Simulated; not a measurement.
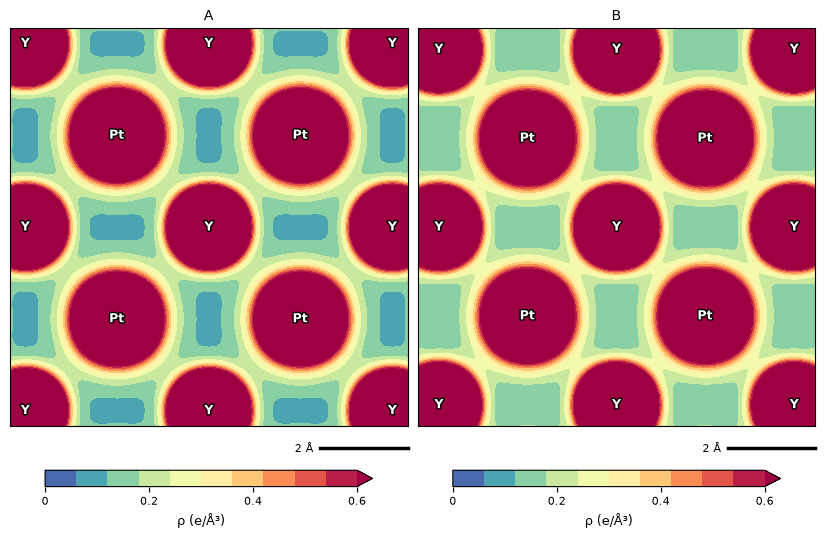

YPt$_{3}$. The valence pseudo-density of two cells that differ in size, on the (010) plane of each (indices in the axes of the calculation cell), at one length scale and on one colour scale; one has 16.8 and the other 18.6 Å³ an atom.

These are results of an electronic-structure code, DFT PBE, scalar-relativistic, plane waves, PAW, not measurements.

Core electrons are frozen (PAW), and the valence fields are smoothed inside the atomic spheres.

The larger cell:

```
CELL_PARAMETERS angstrom
4.20308 0.00000 0.00000
0.00000 4.20308 0.00000
0.00000 0.00000 4.20308
ATOMIC_POSITIONS crystal
Y 0.00000 0.00000 0.00000
Pt 0.00000 0.50000 0.50000
Pt 0.50000 0.00000 0.50000
Pt 0.50000 0.50000 0.00000
```

The smaller cell: a = 4.069 Å, b = 4.069 Å, c = 4.069 Å, α = 90.00°, β = 90.00°, γ = 90.00°.

### Which is the denser cell? Describe the effect of the change.

Panel B is the smaller cell, by 9 % in volume. From the larger cell to the smaller, the shortest Y–Pt contact goes from 2.97 to 2.88 Å, and the density at its midpoint from 0.22 to 0.26 e/Å³; the pressure goes from −9 to 7 GPa.

Of two timed runs behind this (PBE single point; inputs of 4 atoms), the shorter took 18 s of wall time and the longer 19 s, on one thread of Arm Neoverse N1. Launch command: `dft run input.yaml --threads 1 --pin off --max-ram 2560MiB --backend cpu --events-out ev --progress --plain --runs-dir out`. The hosts were shared, so the times are rough. The program was a development build.
